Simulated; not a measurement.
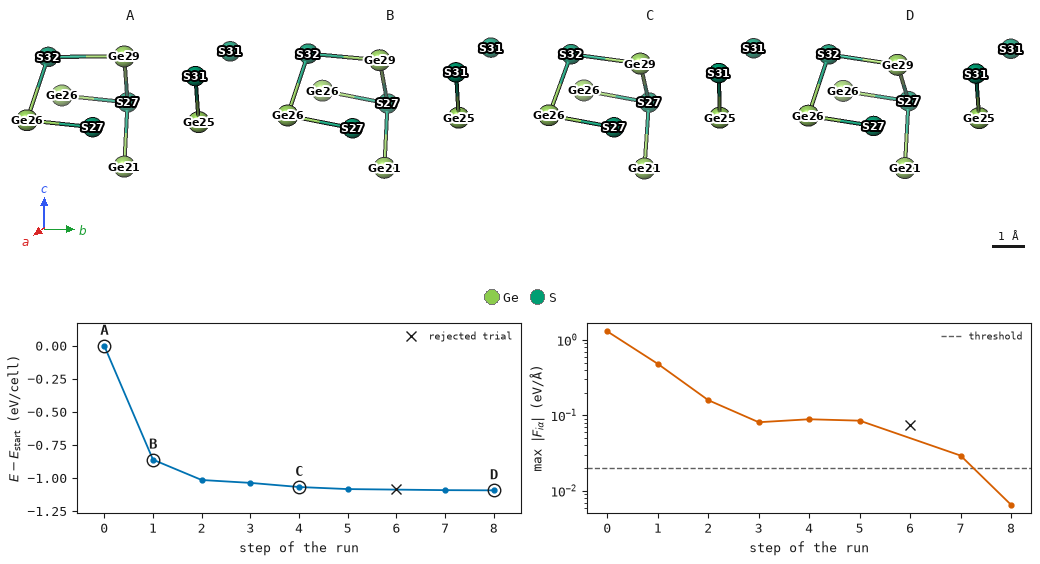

Frames of a relaxation of a slab of composition GeS (cut from the Pnma phase), marked on the history of the run. A ball-and-stick model of the atoms within 4.2 Å of the atom that moves most (axes of the 2 × 1 repeat of the cell, outlined in the plane, without the vacuum (origin shifted)), seen slightly off an axis.

Case: (0 1 0) slab, atoms relaxed. The slab is the (0 1 0) face of GeS.

These are results of DFT r2SCAN, scalar-relativistic, plane waves, PAW, not measurements. (plane-wave cutoff 500 eV; k-point mesh 6 × 3 × 1; occupations gaussian; smearing width 0.05 eV; no spin polarisation; dipole correction; atoms relaxed in a fixed cell; force threshold 0.02 eV/Å; at most 60 steps)

Describe the path.

After 7 accepted moves (8 points after the start) the energy has fallen by 1.092 eV per cell of the calculation. The largest force component goes from 1.3 to 0.0065 eV/Å. The line search rejected the trial step at point 6 of the run, counted from 0. The largest moves relative to the structure's centre, 0.42 Å, are those of Ge1, Ge2, Ge29 and Ge30. Ge29 goes at 59° to the normal (−c side). Largest moves by element: Ge 0.42 Å, S 0.09 Å. The cell stays as it was. Near-neighbour distances that change, for instance: Ge29–S32 2.440 → 2.237 Å, Ge25–S31 2.420 → 2.336 Å, Ge21–S27 2.420 → 2.459 Å, Ge26–S27 2.440 → 2.476 Å. Among the angles between lasting bonds that change: Ge26–S32–Ge29 107.5° → 97.0°, Ge21–S27–Ge29 95.7° → 89.2°, S27–Ge29–S32 93.8° → 99.0°. Cost: 8.9 min on 4 threads of AMD EPYC 9R45 96-Core Processor (Zen 5) (shared host), peak memory 8.3 GiB. From step 0 to 1: Ge atoms move most (0.19 Å), energy −0.860 eV per cell of the calculation. From step 1 to 4: Ge atoms move most (0.21 Å), energy −0.207 eV per cell of the calculation. From step 4 to 8: Ge atoms move most (0.11 Å), energy −25.2 meV per cell of the calculation.
